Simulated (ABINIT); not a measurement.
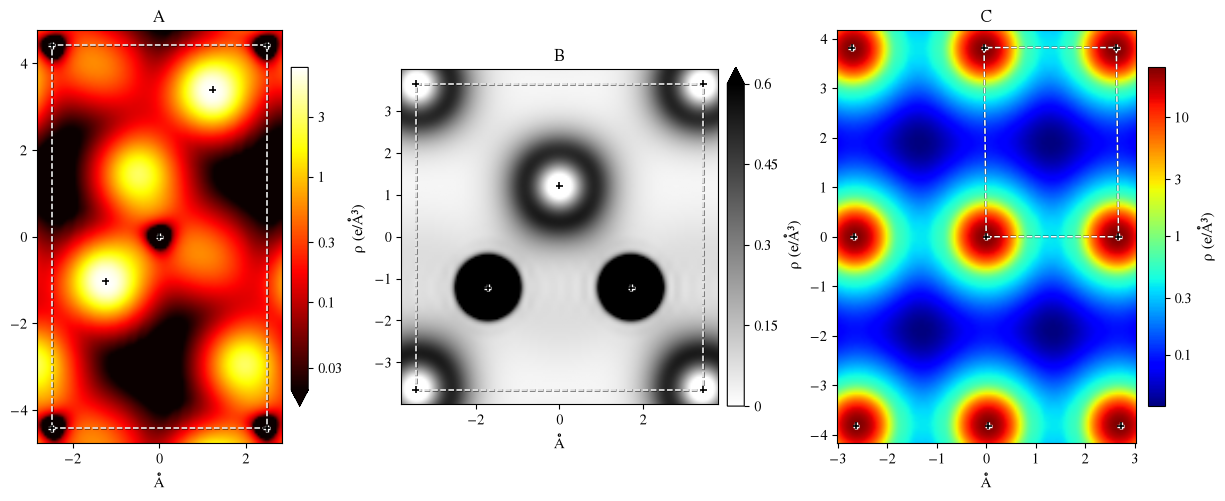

The valence electron density of 3 systems, each on a plane through atoms (crosses mark nuclei in the plane).

Computed with ABINIT 10.8.3, Kohn-Sham DFT of a periodic cell, PBE, JTH PAW PBE v2.0.

System 1: MgTe, the (110) plane of the conventional cell. Space group P6₃/mmc; a cell that goes back to a database of computed crystals (as listed there, or changed since), not necessarily the ambient phase.

System 2: SiO2, the (101) plane of the conventional cell. Space group I-42d; a cell that goes back to a database of computed crystals (as listed there, or changed since), not necessarily the ambient phase; computed pressure about 3 GPa in this cell.

```xyz
12
Lattice="4.9546 0.0000 0.0000 0.0000 4.9546 0.0000 0.0000 0.0000 7.3113" Properties=species:S:1:pos:R:3 pbc="T T T"
Si    0.0000    2.4773    1.8278
Si    2.4773    0.0000    5.4835
Si    0.0000    0.0000    0.0000
Si    2.4773    2.4773    3.6557
O     1.9977    1.2386    4.5696
O     4.4750    3.7159    0.9139
O     3.7159    1.9977    2.7418
O     1.2386    4.4750    6.3974
O     1.2386    2.9568    2.7418
O     3.7159    0.4796    6.3974
O     0.4796    1.2386    0.9139
O     2.9568    3.7159    4.5696
```

System 3: As, the (011) plane of the conventional cell. Space group P-1; a cell that goes back to a database of computed crystals (as listed there, or changed since), not necessarily the ambient phase; computed pressure about 2 GPa in this cell.

```
As
1.0
     0.01186   -0.03326   -2.67219
     2.71004   -0.01738   -0.01186
     0.01738   -2.72970   -0.03326
As
1
Direct
  0.50000 0.00000 0.00000
```

### Match each panel to its system.

Panel A is system 2, SiO2: the plane holds Si and O. Si–O (1.61 Å): the density is about 1.3 e/Å³ at the midpoint. Panel B is system 1, MgTe: the plane holds Te and Mg. Mg–Te (2.98 Å): ρ at the midpoint is about 0.23 e/Å³. Panel C is system 3, As: the plane holds As. As–As (2.67 Å): ρ at the midpoint is about 0.38 e/Å³.

Cost: 3 timed runs behind this (PBE single point) needed 39 to 61 s of wall time each, on 1 to 4 threads or MPI ranks of Arm Neoverse V1 or Arm Neoverse V2. Launch command of the longest: `mpirun --bind-to none -np 4 abinit run.abi > log 2>&1`. The hosts were shared, so the times are rough.
